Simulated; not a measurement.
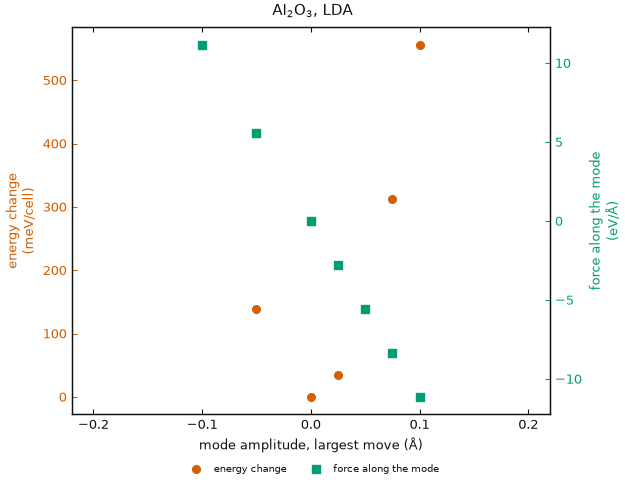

The figure shows the energy change and force along the mode against mode amplitude for Al₂O₃, space group R3m (No. 160).

Starting cell:
```yaml
crystal:
  lattice:
    - [-2.98821, 0.00000, 0.00000]
    - [0.00000, 5.17573, 0.00000]
    - [1.49411, -0.86262, -5.71797]
  atoms:
    - { symbol: Al, position: [0.78947, 0.59649, 0.57894] }
    - { symbol: Al, position: [0.28947, 0.09649, 0.57894] }
    - { symbol: Al, position: [0.54001, 0.84667, 0.08002] }
    - { symbol: Al, position: [0.04001, 0.34667, 0.08002] }
    - { symbol: O, position: [0.54221, 0.51407, 0.08442] }
    - { symbol: O, position: [0.04221, 0.01407, 0.08442] }
    - { symbol: O, position: [0.37316, 0.79105, 0.74633] }
    - { symbol: O, position: [0.87316, 0.29105, 0.74633] }
    - { symbol: O, position: [0.70965, 0.90322, 0.41930] }
    - { symbol: O, position: [0.20965, 0.40322, 0.41930] }
```

Displacement pattern for amplitude 1 (x, y, z for each atom, in the order of the cell):
```
atom     x      y      z
 Al1  0.00  -0.39   0.02
 Al2  0.00   0.39  -0.02
 Al3  0.00  -0.10  -0.05
 Al4  0.00   0.10   0.05
  O5  0.00   0.17  -0.24
  O6  0.00  -0.17   0.24
  O7  0.00   0.52   0.86
  O8  0.00  -0.52  -0.86
  O9  0.00  -0.72  -0.66
 O10  0.00   0.72   0.66
```

Computed with an electronic-structure code: a normal mode of the cell frozen into a crystal at growing amplitude, by plane-wave density functional theory with PAW datasets, free energies less that of the undisturbed cell; scalar-relativistic. Level: LDA, no spin polarisation.

wave cutoff 420 eV; k mesh 8×6×8; occupations Gaussian; smearing width 0.05 eV; k shift (0, 0, 0) (mesh steps); start relaxed.

The points at mode amplitude −0.15, −0.05, 0.1 and 0.2 follow from computed ones by symmetry.

The points at mode amplitude −0.200 Å, −0.150 Å, 0.125 Å, 0.150 Å, 0.175 Å and 0.200 Å are left out of the plot. What values does the calculation give there?

```csv
"mode amplitude, largest move (Å)",energy change (meV/cell),force along the mode (eV/Å)
-0.200,2238.4,22.6
-0.150,1253.9,16.8
0.125,869.2,-14.0
0.150,1253.9,-16.8
0.175,1710.0,-19.7
0.200,2238.4,-22.6
```

Run times: 9 of the runs behind this (LDA single point; inputs of 10 atoms) took 7.6 to 11 s of wall time each (median 8.6 s), on 2 threads of virtual AMD Turin (Zen 5). Launch command: `dft run input.yaml --threads 2 --pin off --max-ram 5120MiB --backend cpu --events-out ev --progress --plain --runs-dir out`. The hosts were shared with other jobs. The program was a development build.
